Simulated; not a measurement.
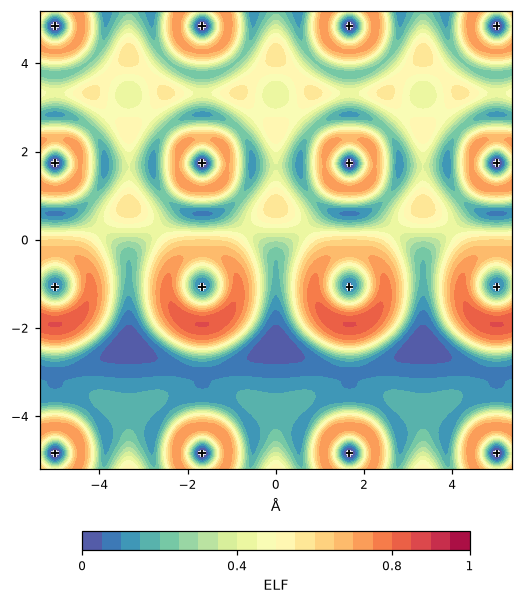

The electron localisation function on a plane through atoms (crosses mark nuclei in the plane).

All numbers below come from DFT LDA, scalar-relativistic, plane waves, PAW.

Candidates:
A. MgO (slab), a = 2.94 Å, b = 2.94 Å, c = 27.48 Å, α = 90.00°, β = 90.00°, γ = 90.00°. 
B. Ta2Se, a = 3.34 Å, b = 3.34 Å, c = 9.68 Å, α = 90.00°, β = 90.00°, γ = 90.00°. Space group P4/nmm.

**Which system is this?**

Candidate B: Ta2Se on the (010) plane of the conventional cell, which holds Ta and Se. Ta–Se (2.81 Å): the ELF is about 0.25 at the midpoint.

Of two timed runs behind this, the shorter took 1.8 min of wall time and the longer 2.4 min, on 1 to 2 threads of Arm Neoverse V1 or Intel Xeon Platinum 8488C (Sapphire Rapids). Shared hosts; development build.
